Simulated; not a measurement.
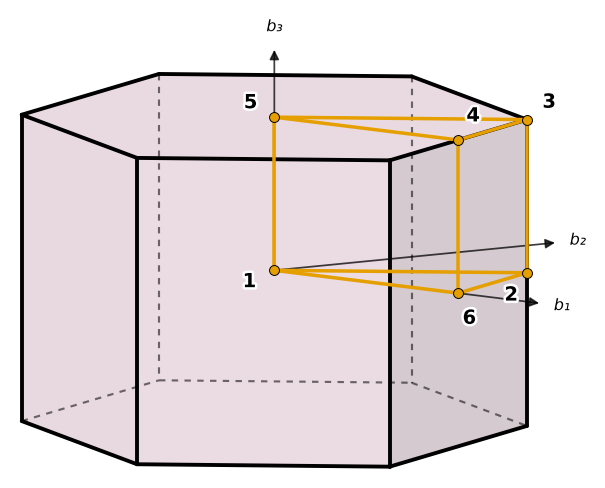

The first Brillouin zone of a primitive hexagonal lattice (hP; extended symbol hP2) is drawn with its special points numbered. Crystal: Al3Cu2, the end point of a relaxation with DFT PBE, scalar-relativistic, plane waves, PAW; the starting structure was generated, so it need not be a known form of this composition. Symmetry computed with spglib at a tolerance of 0.002 Å; standard conventional cell.

a = 4.144 Å, b = 4.144 Å, c = 5.037 Å, α = 90.00°, β = 90.00°, γ = 120.00°.

Labels and path follow the convention of Hinuma et al. (2017), as computed by seekpath; the arrows show the directions of the reciprocal primitive vectors b₁, b₂, b₃, in which coordinates are given.

**Which special point is each number?**

```tsv
no.	label	coordinates
1	Γ	(0, 0, 0)
2	K	(1/3, 1/3, 0)
3	H	(1/3, 1/3, 1/2)
4	L	(1/2, 0, 1/2)
5	A	(0, 0, 1/2)
6	M	(1/2, 0, 0)
```

Timing: the PBE cell relaxation behind this (5 atoms in its input) took 85 s (wall time) on one thread of Arm Neoverse V1, with a peak memory of 0.5 GiB. The host was shared, so the time is rough. The program was a development build.
